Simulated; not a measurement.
## CaF₂: geometry relaxation (part 2 of 3)

The same run, continued: CaF₂ (slab, 24 atoms in the cell); DFT PBE+D3(BJ), scalar-relativistic, plane waves, PAW, no spin polarisation; cutoff 420 eV, 2×3×1 k-mesh, Gaussian smearing of 0.05 eV. The structure derives from an entry of the Crystallography Open Database. The input holds or restrains some coordinates. It belongs to a series of runs on one base structure; here: clean slab, lower planes held.

Geometry of the input (Å; fractional positions):
```
7.7348  0.0000  0.0000
0.0000  5.4693  0.0000
0.0000  0.0000  21.8011
Ca 0.2500  0.5000  0.3670
Ca 0.7500  0.5000  0.3670
F  0.5000  0.7500  0.3670
F  0.0000  0.7500  0.3670
F  0.5000  0.2500  0.3670
F  0.0000  0.2500  0.3670
Ca 0.5000  0.0000  0.4557
Ca 0.0000  0.0000  0.4557
F  0.7500  0.2500  0.4557
F  0.2500  0.2500  0.4557
F  0.7500  0.7500  0.4557
F  0.2500  0.7500  0.4557
Ca 0.7500  0.5000  0.5443
Ca 0.2500  0.5000  0.5443
F  0.0000  0.7500  0.5443
F  0.5000  0.7500  0.5443
F  0.0000  0.2500  0.5443
F  0.5000  0.2500  0.5443
Ca 0.0000  0.0000  0.6330
Ca 0.5000  0.0000  0.6330
F  0.2500  0.2500  0.6330
F  0.7500  0.2500  0.6330
F  0.2500  0.7500  0.6330
F  0.7500  0.7500  0.6330
```

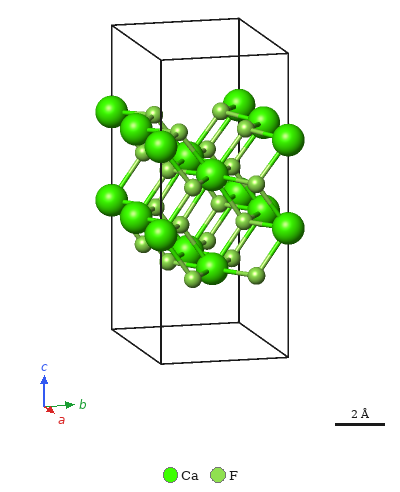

Figure 1. The geometry at step 7 of the log (ball-and-stick view of the cell of the calculation, with the vacuum cut short, seen slightly off an axis).

**What the program printed, continued**
```
SCF iter   1: F=—  HF=-27517.701576 eV  |F-HF|=—  |Δ(HF+E_count)|=         —  Δρ=1.06e-4  dr2=4.23e-4  ethr=2.79e-6  p=-0.194 e·Å  D=-3.81e-2 V/Å  ΔV_dip=0.83 eV  dr2_dipole=1.27e-4  V_vac-E_F(+/−)=4.23/3.40 eV  ⟨swp⟩=2.2  Hψ=907  notcnv=0  defer=66
efield: sawtooth ramp at fractional position 0.9800 (handed on by an earlier solve), width 0.0400; the density the first Hamiltonian is built on has a dipole p = -0.194 e·Å; the dipole correction subtracts the counter field D = -3.81e-2 V/Å, which shifts the + side's vacuum level by +0.83 eV against the − side's; the planar-averaged density in the ramp window peaks in size at 2.3e-7 e/Å³
preconditioner: auto → Resta (q_TF=auto, 2.100 Å⁻¹)  ε∞=1.9  [insulator: Δε(μ)=4.975 eV  Ē_g=17.024 eV  σ=0.050 eV  W_gap=1.00  n_scr=148 (ndim 8)  ℏωp=16.2 eV  f_vac=0.626  D(μ)=0.00/eV (n_scr^D=0)  ε∞_Penn≈1.9  vacuum switching on, ρ_ref=2.1e-2 e/Å³]
SCF iter   2: F=—  HF=-27517.700703 eV  |F-HF|=—  |Δ(HF+E_count)|=   8.73e-4  Δρ=7.28e-5  dr2=7.48e-5  ethr=2.20e-7  p=-0.184 e·Å  D=-3.61e-2 V/Å  ΔV_dip=0.79 eV  dr2_dipole=1.44e-5  V_vac-E_F(+/−)=4.20/3.41 eV  ⟨swp⟩=2.0  Hψ=728  notcnv=0  defer=65
SCF iter   3: F=—  HF=-27517.700678 eV  |F-HF|=—  |Δ(HF+E_count)|=   2.50e-5  Δρ=4.36e-5  dr2=1.16e-5  ethr=3.90e-8  p=-0.178 e·Å  D=-3.50e-2 V/Å  ΔV_dip=0.76 eV  dr2_dipole=3.15e-7  V_vac-E_F(+/−)=4.18/3.41 eV  ⟨swp⟩=2.0  Hψ=726  notcnv=0  defer=65
SCF iter   4: F=—  HF=-27517.700676 eV  |F-HF|=—  |Δ(HF+E_count)|=   1.89e-6  Δρ=1.87e-5  dr2=1.98e-6  ethr=6.04e-9  p=-0.177 e·Å  D=-3.48e-2 V/Å  ΔV_dip=0.76 eV  dr2_dipole=1.60e-9  V_vac-E_F(+/−)=4.17/3.41 eV  ⟨swp⟩=2.0  Hψ=736  notcnv=0  defer=65
SCF iter   5: F=-27517.700676 eV  HF=-27517.700676 eV  |F-HF|=6.70e-9  |Δ(HF+E_count)|=   1.19e-7  Δρ=3.97e-6  dr2=1.08e-7  ethr=5.35e-10  p=-0.177 e·Å  D=-3.48e-2 V/Å  ΔV_dip=0.76 eV  dr2_dipole=2.30e-9  V_vac-E_F(+/−)=4.17/3.41 eV  ⟨swp⟩=19.5  Hψ=4098  notcnv=0
SCF 6 converged in 5 iterations: F = -27517.700676 eV  dr2 = 1.08e-7
relax step   6: F+E_penalty+E_count = -27517.70067566 eV  Δ(F+E_penalty+E_count) = -5.295e-4 eV  max|allowed force component| = 1.671e-3 eV/Å  Δτ_max = 0.0064 Å  (5 SCF iters, dr2 threshold 1.03e-6 eV, accepted)
iter 1 solved again at ethr=5.69e-11 eV; its pass at ethr=3.10e-3 eV (dr2=1.09e-7 eV) is discarded
SCF iter   1: F=—  HF=-27517.701356 eV  |F-HF|=—  |Δ(HF+E_count)|=         —  Δρ=4.50e-6  dr2=1.08e-7  ethr=5.69e-11  p=-0.177 e·Å  D=-3.48e-2 V/Å  ΔV_dip=0.76 eV  dr2_dipole=9.71e-10  V_vac-E_F(+/−)=4.17/3.41 eV  ⟨swp⟩=2.0  Hψ=1224  notcnv=0
efield: sawtooth ramp at fractional position 0.9800 (handed on by an earlier solve), width 0.0400; the density the first Hamiltonian is built on has a dipole p = -0.177 e·Å; the dipole correction subtracts the counter field D = -3.48e-2 V/Å, which shifts the + side's vacuum level by +0.76 eV against the − side's; the planar-averaged density in the ramp window peaks in size at 2.2e-7 e/Å³
preconditioner: auto → Resta (q_TF=auto, 2.100 Å⁻¹)  ε∞=1.9  [insulator: Δε(μ)=5.000 eV  Ē_g=17.022 eV  σ=0.050 eV  W_gap=1.00  n_scr=148 (ndim 8)  ℏωp=16.2 eV  f_vac=0.626  D(μ)=0.00/eV (n_scr^D=0)  ε∞_Penn≈1.9  vacuum switching on, ρ_ref=2.1e-2 e/Å³]
SCF iter   2: F=—  HF=-27517.700676 eV  |F-HF|=—  |Δ(HF+E_count)|=   6.80e-4  Δρ=2.67e-6  dr2=3.91e-8  ethr=5.21e-11  p=-0.177 e·Å  D=-3.48e-2 V/Å  ΔV_dip=0.76 eV  dr2_dipole=2.45e-10  V_vac-E_F(+/−)=4.17/3.41 eV  ⟨swp⟩=7.5  Hψ=3409  notcnv=0
SCF iter   3: F=-27517.700676 eV  HF=-27517.700676 eV  |F-HF|=6.86e-9  |Δ(HF+E_count)|=   2.65e-8  Δρ=1.36e-6  dr2=9.28e-9  ethr=2.04e-11  p=-0.177 e·Å  D=-3.48e-2 V/Å  ΔV_dip=0.76 eV  dr2_dipole=2.04e-12  V_vac-E_F(+/−)=4.17/3.41 eV  ⟨swp⟩=6.8  Hψ=2895  notcnv=0
SCF 7 converged in 3 iterations: F = -27517.700676 eV  dr2 = 9.28e-9
relax step   7: F+E_penalty+E_count = -27517.70067568 eV  Δ(F+E_penalty+E_count) = -2.213e-8 eV  max|allowed force component| = 1.705e-3 eV/Å  Δτ_max = 0.0000 Å  (3 SCF iters, accepted)
```

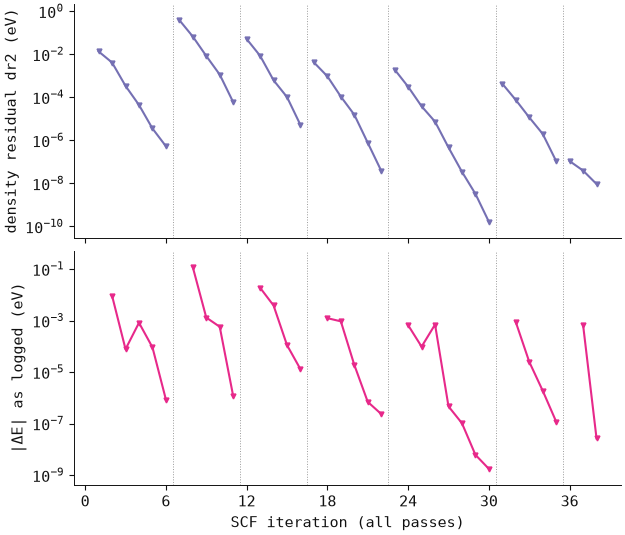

Figure 2. Convergence of the self-consistent field: density residual dr2 and size of the energy change against the SCF iteration. The dotted lines part the SCF passes of the relaxation: geometry steps, rejected trials and re-solves on a re-selected basis. The 7 passes take 3 to 8 iterations each, 38 in all.

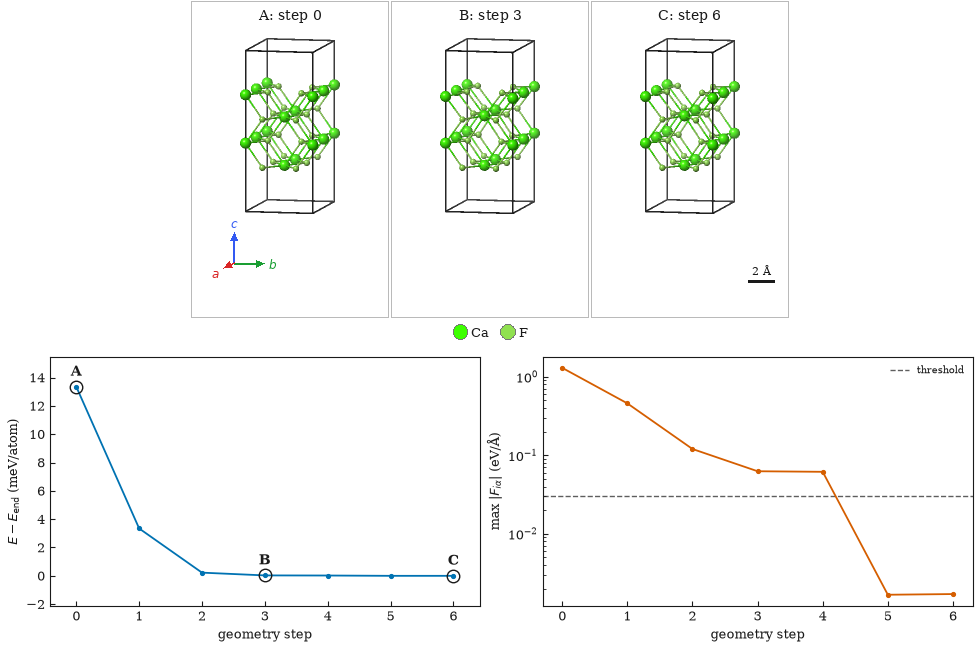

Figure 3. Frames of the restrained relaxation (ball-and-stick view of the cell of the calculation, with the vacuum cut short, seen slightly off an axis) above the curves, on which the letters mark them (the first geometry is step 0 here and step 1 in the log).

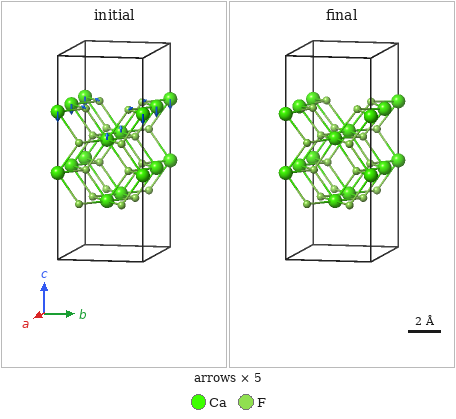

Figure 4. Before (left) and after (right) the restrained relaxation, at one scale (ball-and-stick view of the cell of the calculation, with the vacuum cut short, seen slightly off an axis). The blue arrows give the displacements, magnified 5 times. Over 6 geometry steps the energy falls by 13.3 meV per atom. The largest force component left free by the constraints goes from 1.3 to 0.0017 eV/Å. The largest moves, 0.14 Å, are those of Ca19 and Ca20. By element the largest moves are Ca 0.14 Å, F 0.07 Å. The cell doesn't change. Among the contacts that change: F15–Ca19 2.368 → 2.259 Å, F10–Ca14 2.368 → 2.448 Å, Ca19–F21 2.368 → 2.339 Å, Ca13–F22 2.368 → 2.360 Å. Among the angles that change: F21–Ca19–F24 180.0° → 171.3°, F15–Ca19–F17 70.5° → 74.9°, F15–Ca19–F21 109.5° → 113.5°. (Atoms are counted from 1 in the order of the input.)

```
WARN: The output density's exchange-correlation potential varies sharply where the density is thin. Do not read a vacuum level from v_tot or v_xc, or from such a field of the output density. On a cell that repeats whose density bears no net charge and no dipole along the vacuum's axis use v_es (v_loc + v_h of the components); under efield.dipole_correction with no amplitude use v_es + v_field, which holds any external_charges[].barrier, or the levels of the report's work_function block, which leave it out; under a non-zero efield.amplitude the vacuum is tilted and has no level; on a cell that repeats and bears such a dipole with no correction it is tilted too, and efield.dipole_correction with no amplitude gives each side of its ramp a level where efield: is served; in a cell that repeats whose density bears a net charge (total_charge, or a fill off its count) it is curved and has none; of a slab under crystal.periodic whose density bears no net charge use v_es, which has a level on each side, short of where the two are joined; of another it falls or rises all the way out and has none; of a slab beside external_charges read slab_vacuum_level instead, which it has where they leave it neutral. The grid or the basis barely resolves most such structure, and the values can differ between equally converged runs; as a rule a tighter scf.convergence.dr2_threshold does not remove it. Where the density itself ripples (under the LDA too) a higher basis.ecutwfc lessens it. The files hold the spikes' plane waves up to the density's cutoff. Files: v_tot_of_output_density and the like, and their columns of v_z.tsv (output.write_potential); v_xc_of_output_density and the like, and their columns of v_comp_z.tsv (output.write_potential_components). Measured: with its Gaussian average of σ = 0.25 Å subtracted twice, the exchange-correlation potential is over 0.1 eV at 322 of the grid points where the equally averaged density (valence and model cores) is under 1e-3 e/Å³, and 0.451 eV at the most among them, at an averaged density of 9.9e-4 e/Å³. The input density's (outcome.potential() and, of a run that writes arrays, v_tot and v_xc) is over 0.1 eV, so measured, at 296 points of its own thin density, 0.451 eV at the most. See output.write_potential in the manual, Limitations
SCF converged after 3 iterations
Free energy (F): -27517.700676 eV
Harris-Foulkes:  -27517.700676 eV  (|F-HF|=6.86e-9)
Internal energy: -27517.700676 eV  (E = F + TS)
E sigma→0 (E₀):  -27517.700676 eV
Fermi energy:    -0.222756 eV
Dipole field:    D = -0.034770 V/Å  (p = -0.177216 e·Å, saw-weighted, corrected)
Work function:   Φ+ = 4.1715 eV   Φ− = 3.4135 eV
Levels:          The Fermi level and band energies are counted from a zero that moves with the ramp; work functions are not
--- Per-component energies (eV) ---
  E_band       = -2756.241710
  E_kinetic    = 5538.940818
  E_local      = -137064.316196  (includes V_loc(G=0)·N_el)
  E_nonlocal   = 1679.765751
  E_hartree    = 65842.550148
  E_xc         = -2388.313410
  E_vxc        = -3023.199129  (∫ρ·V_xc dr)
  E_paw        = -10074.686581  (= ΣΔE_a)
  E_vpaw       = -1572.572612  (= ΣTr[D̂ρ^β])
  E_aug_tail   = 0.032810  (compensation charges beyond the density's cutoff)
  E_efield     = 0.003081  (sawtooth field / dipole correction)
  E_vefield    = 0.015869  (∫n·V_field dr)
  E_ewald      = 48950.972655
  E_disp       = -2.649751  (pairwise vdW)
  E_smearing   = -0.000000  (= −TS)
  E_closure    = 0.000000  (closes the sum)
  Σ components = -27517.700676   (vs F -27517.700676, Δ=0.00e0)
--- Forces (eV/Å), atoms counted from 1 ---
  atom   1  Ca     0.00000000     0.00000000     1.34727497
  atom   2  Ca     0.00000000     0.00000000     1.34727497
  atom   3  F      0.00000000    -0.54703553    -0.41090026
  atom   4  F     -0.00000000    -0.54703553    -0.41090026
  atom   5  F      0.00000000     0.54703553    -0.41090026
  atom   6  F      0.00000000     0.54703553    -0.41090026
  atom   7  Ca     0.00000000     0.00000000    -0.62434586
  atom   8  Ca     0.00000000     0.00000000    -0.62434586
  atom   9  F     -0.00000000     0.15432149     0.05146698
  atom  10  F     -0.00000000     0.15432149     0.05146698
  atom  11  F      0.00000000    -0.15432149     0.05146698
  atom  12  F      0.00000000    -0.15432149     0.05146698
  atom  13  Ca     0.00000000     0.00000000     0.00000232
  atom  14  Ca     0.00000000     0.00000000     0.00000232
  atom  15  F      0.00000000    -0.00032608    -0.00082109
  atom  16  F      0.00000000    -0.00032608    -0.00082109
  atom  17  F      0.00000000     0.00032608    -0.00082109
  atom  18  F      0.00000000     0.00032608    -0.00082109
  atom  19  Ca     0.00000000     0.00000000     0.00096597
  atom  20  Ca     0.00000000     0.00000000     0.00096597
  atom  21  F      0.00000000     0.00152064    -0.00170485
  atom  22  F      0.00000000     0.00152064    -0.00170485
  atom  23  F      0.00000000    -0.00152064    -0.00170485
  atom  24  F      0.00000000    -0.00152064    -0.00170485
  max |Σ_I F_I| component: 4.21e-5 eV/Å
--- Band table (eV) ---
  k-point 0: bands = ["-40.1839", "-40.1743", "-39.7791", "-39.7675", "-39.4562", "-39.4455", "-39.2199", "-39.2096", "-23.8175", "-23.5949", "-23.5667", "-23.3379", "-23.2579", "-23.0792", "-23.0090", "-22.9639", "-22.9629", "-22.7421", "-22.5395", "-22.4415", "-22.3699", "-22.2690", "-22.2494", "-22.1917", "-21.2065", "-21.1598", "-21.0889", "-21.0623", "-20.8424", "-20.7650", "-20.7478", "-20.7031", "-20.6930", "-20.6298", "-20.5305", "-20.4859", "-20.4807", "-20.3641", "-20.2308", "-20.2292", "-20.1884", "-20.1300", "-20.1015", "-20.0322", "-19.9812", "-19.8205", "-19.7841", "-19.7679", "-5.9361", "-5.7741", "-5.6868", "-5.4964", "-5.3955", "-5.2997", "-5.1671", "-5.1167", "-5.0553", "-4.9554", "-4.9265", "-4.9149", "-4.8898", "-4.8764", "-4.8522", "-4.8117", "-4.6181", "-4.4881", "-4.4872", "-4.4615", "-4.3244", "-4.2896", "-4.2886", "-4.2528", "-4.0176", "-4.0150", "-3.9838", "-3.9639", "-3.8660", "-3.8595", "-3.7799", "-3.7105", "-3.6717", "-3.6639", "-3.6542", "-3.6209", "-3.5807", "-3.5416", "-3.5141", "-3.5031", "-3.4348", "-3.3483", "-3.3420", "-3.2961", "-2.8545", "-2.8155", "-2.7557", "-2.7227", "2.2772", "2.9613", "3.6870", "3.9638", "4.4967", "4.5513", "4.5888", "4.6571", "4.7809", "4.8157", "4.8500", "4.9816", "5.0661", "5.2957", "5.3030", "5.3196", "5.3440", "5.3551", "5.5345", "5.5638", "5.7807", "5.8397", "5.8900", "5.9125"]
  k-point 1: bands = ["-40.1839", "-40.1743", "-39.7786", "-39.7675", "-39.4564", "-39.4455", "-39.2202", "-39.2096", "-23.7154", "-23.6362", "-23.5074", "-23.3954", "-23.2267", "-23.0897", "-22.9851", "-22.9701", "-22.8906", "-22.8644", "-22.5237", "-22.4481", "-22.3876", "-22.3345", "-22.3078", "-22.2614", "-21.1662", "-21.1639", "-21.1083", "-21.0617", "-20.7865", "-20.7862", "-20.7535", "-20.7249", "-20.6887", "-20.5430", "-20.4879", "-20.4835", "-20.4780", "-20.2841", "-20.2642", "-20.2434", "-20.2310", "-20.1015", "-20.0152", "-19.9745", "-19.9452", "-19.9226", "-19.8626", "-19.8145", "-5.5676", "-5.4996", "-5.4971", "-5.2741", "-5.1985", "-5.1903", "-5.1448", "-5.1107", "-5.1057", "-5.0289", "-4.9483", "-4.7568", "-4.6756", "-4.6701", "-4.6418", "-4.5885", "-4.5168", "-4.5026", "-4.4984", "-4.4777", "-4.4608", "-4.3172", "-4.3121", "-4.2800", "-4.1662", "-4.1272", "-3.9517", "-3.9500", "-3.9190", "-3.9032", "-3.8312", "-3.8024", "-3.7783", "-3.7491", "-3.6866", "-3.6414", "-3.5874", "-3.5449", "-3.5203", "-3.5130", "-3.4972", "-3.4888", "-3.4686", "-3.4442", "-3.2509", "-3.2442", "-3.2239", "-3.1460", "2.7453", "3.4645", "4.1646", "4.2591", "4.3768", "4.6025", "4.8107", "4.8551", "4.8618", "5.0791", "5.1176", "5.1559", "5.1931", "5.3259", "5.3647", "5.4115", "5.4429", "5.6735", "5.7050", "5.7144", "5.7354", "5.7698", "5.8245", "5.9193"]
  k-point 2: bands = ["-40.1791", "-40.1791", "-39.7733", "-39.7733", "-39.4509", "-39.4509", "-39.2148", "-39.2148", "-23.7097", "-23.7097", "-23.4314", "-23.4314", "-23.2149", "-23.2149", "-22.8497", "-22.8497", "-22.7995", "-22.7995", "-22.7348", "-22.7348", "-22.3061", "-22.3061", "-22.2326", "-22.2326", "-21.1897", "-21.1897", "-20.9219", "-20.9219", "-20.8275", "-20.8275", "-20.7903", "-20.7903", "-20.6195", "-20.6195", "-20.5310", "-20.5310", "-20.3159", "-20.3159", "-20.2425", "-20.2425", "-20.1696", "-20.1696", "-19.9563", "-19.9563", "-19.9364", "-19.9364", "-19.9317", "-19.9317", "-5.7338", "-5.7338", "-5.4251", "-5.4251", "-5.4029", "-5.4029", "-5.2286", "-5.2286", "-5.1371", "-5.1371", "-5.0728", "-5.0728", "-4.7197", "-4.7197", "-4.6691", "-4.6691", "-4.6517", "-4.6517", "-4.5180", "-4.5180", "-4.3785", "-4.3785", "-4.3535", "-4.3535", "-3.9860", "-3.9860", "-3.9481", "-3.9481", "-3.8190", "-3.8190", "-3.7953", "-3.7953", "-3.6084", "-3.6084", "-3.6044", "-3.6044", "-3.5836", "-3.5836", "-3.5623", "-3.5623", "-3.4116", "-3.4116", "-3.3213", "-3.3213", "-2.7909", "-2.7909", "-2.7614", "-2.7614", "2.8573", "2.8573", "3.5564", "3.5564", "4.3147", "4.3147", "4.8205", "4.8205", "4.8814", "4.8814", "4.9510", "4.9510", "5.1821", "5.1821", "5.2590", "5.2590", "5.3184", "5.3184", "5.5262", "5.5262", "5.7902", "5.7902", "5.8755", "5.8755"]
```

Time and hardware: a run of the PBE+D3(BJ) relaxation behind this (24 atoms in its input) took 1.8 min (wall time) on 4 threads of Arm Neoverse V2, with a peak memory of 1.8 GiB. Command: `dft run input.yaml --threads 4 --pin off --max-ram 10240MiB --backend cpu --events-out ev --progress --plain --runs-dir out`. The host was shared with other jobs. The program was a development build.
